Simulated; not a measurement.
Cell and atoms:

```
Si Hf O
1.0
     3.63610    0.00000    0.00000
     0.00000    3.65000    0.00000
     0.00000    0.00000   31.26377
Si Hf O
8 4 1
Direct
  0.25000 0.50000 0.28996
  0.75000 0.00000 0.29016
  0.25000 0.00000 0.37945
  0.75000 0.00000 0.43009
  0.24976 0.00071 0.51980
  0.74981 0.49778 0.51983
  0.24948 0.49919 0.60971
  0.74919 0.52114 0.66228
  0.75000 0.50000 0.35673
  0.25000 0.50000 0.45281
  0.74957 0.98986 0.58650
  0.24912 0.00791 0.67949
  0.74883 0.80513 0.71004
```

Give a crystallographic description of this input.

Answer. The formula is Hf₄Si₈O. The cell has 13 atoms, namely 4 Hf, 8 Si, 1 O.

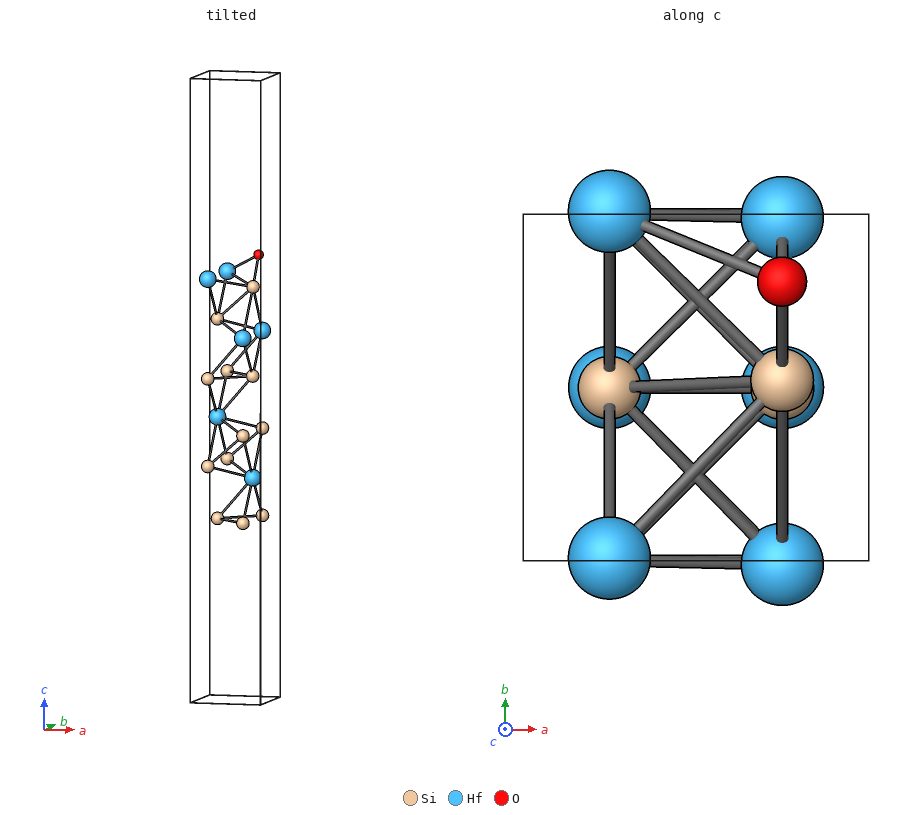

Drawn in the ball-and-stick manner and seen slightly off an axis and along the c axis. The lines enclose the simulation cell; boundary atoms appear with their images.

Origin of the cell: a structure based on an entry of the Crystallography Open Database, from which, or from its relaxed cell, a slab was cut and an adsorbate added. The atoms were relaxed in a fixed cell with DFT PBEsol, scalar-relativistic, plane waves, PAW, but for six held in place.

Some atoms or directions were held in place while the rest relaxed, and force components of up to 0.9 eV/Å remain.

Timing: the PBEsol relaxation behind this (13 atoms in its input) took 25 min of wall time on one thread of Intel Xeon 6975P-C (Granite Rapids), with a peak memory of 1.3 GiB. Launch command: `dft run input.yaml --threads 1 --pin off --max-ram 2560MiB --backend cpu --events-out ev --progress --plain --runs-dir out`. The host was shared, so the time is rough. The program was a development build.
